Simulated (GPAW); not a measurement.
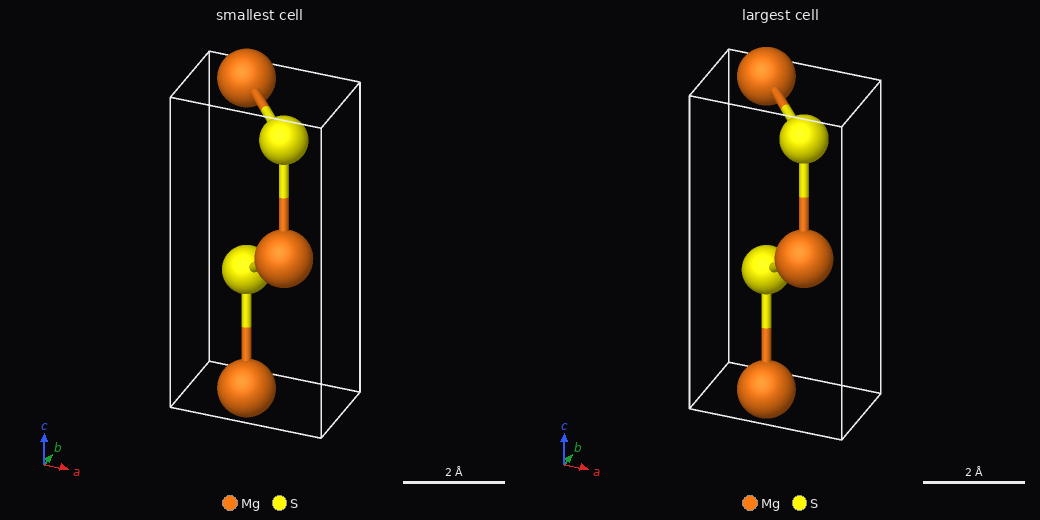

MgS, wurtzite, space group P6₃mc (No. 186), relaxed (cell and atoms, zero pressure) with five choices of dispersion term on top of PBEsol; the smallest and the largest of the relaxed conventional cells are drawn to one scale (sticks follow a distance rule). The start was a structure listed in the Materials Project. It needn't be the stable form of this composition.

Alike in all runs: GPAW 26.7.0; functional PBEsol; potentials PAW data sets generated in the run's folder for this functional; cutoff 800 eV; k mesh 5 × 5 × 3 on the run's cell of 4 atoms; occupations fermi-dirac, width 0.05 eV; no spin polarisation; no spin-orbit coupling.

| level | volume (Å³/atom) | a (Å) | c (Å) | gap (eV) |
| --- | --- | --- | --- | --- |
| D3 | 22.11 | 4.001 | 6.381 | 3.40 |
| D4 | 22.23 | 4.010 | 6.386 | 3.37 |
| D3(BJ) | 21.96 | 3.994 | 6.359 | 3.43 |
| none | ? | ? | ? | ? |
| D3(BJ)-ATM | 22.03 | 3.998 | 6.366 | 3.41 |

Fill in the row of none.

Volume 22.61 Å³/atom; a 4.033 Å; c 6.421 Å; gap 3.29 eV. That is the largest volume of all.

Order the levels by the relaxed volume, smallest first.

D3(BJ) (21.96 Å³/atom), D3(BJ)-ATM (22.03 Å³/atom), D3 (22.11 Å³/atom), D4 (22.23 Å³/atom), none (22.61 Å³/atom). Rows within a few tenths of a per cent can't be told apart.

Gaps are the least found among the computed k-points; where the band edges lie elsewhere, the true gap is smaller, at times by an eV.

Caveat: the grids may change between steps; semilocal functionals give gaps below the measured ones.

Run times: 5 timed runs behind this (inputs of 4 atoms) took 63 s to 3.1 min of wall time each (median 1.7 min), on one thread of Arm Neoverse V2. Of these: PBEsol cell relaxation, 63 s; PBEsol+D3 cell relaxation, 1.7 min; PBEsol+D3(BJ) cell relaxation, 1.7 min; PBEsol+D4 cell relaxation, 3.1 min. Each time covers all that its run computed. The hosts were shared, so the times are rough.
